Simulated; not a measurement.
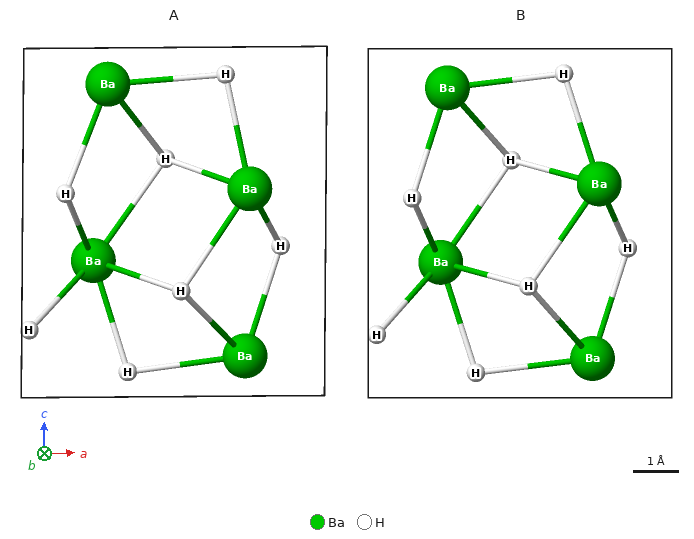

Two geometries of solid Ba4H7 (set up in Pm) (coarse preliminary run), drawn at one scale. One is the start of a relaxation, the other its converged end. A ball-and-stick model of the cell of the calculation, seen along the b axis.

Theory: DFT PBE, scalar-relativistic, plane waves, PAW. (plane-wave cutoff 420 eV; k-point mesh 4 × 4 × 4; occupations gaussian; smearing width 0.1 eV; no spin polarisation; cell and atoms relaxed; force threshold 0.0325 eV/Å; at most 70 steps)

**Which geometry has the lower energy?**

Structure A is the relaxed one. Case: 1 of 8 H taken out, relaxed. The energy falls by 9.0 meV per atom in 3 accepted moves (4 points after the start). Largest force component: 0.45 eV/Å at the start, 0.029 eV/Å at the end. Pressure: 0.41 GPa at the start and −0.09 GPa at the end. At 1 point the geometry stayed and the basis and grid were re-selected for the new cell (energy shift of 0.2 meV per atom at most each time). The atom that moves furthest relative to the cell is a Ba atom (0.17 Å along [−2 0 −3]). Largest moves by element: Ba 0.17 Å, H 0.15 Å. The volume changes by +2.1 %, with a 6.819 → 6.813 Å (−0.1 %), b 4.155 → 4.245 Å (+2.2 %), c 7.844 → 7.845 Å (0.0 %), β 90.0° → 89.2°. Among the contacts that change: Ba–H 2.794 → 2.881 Å, Ba–H 2.610 → 2.676 Å, Ba–H 2.914 → 2.977 Å, Ba–H 3.003 → 2.947 Å. Among the angles between lasting bonds that change: Ba–H–Ba 100.7° → 109.9°, Ba–H–Ba 105.5° → 111.1°, Ba–H–Ba 156.4° → 161.8°. The space group stays Pm (No. 6). Cost: 26 s on 2 threads of Intel(R) Xeon(R) 6975P-C (Granite Rapids), with other jobs on the host, peak memory 0.58 GiB.

Limits of the set-up: the k-point mesh is coarse for a cell with partly filled bands.
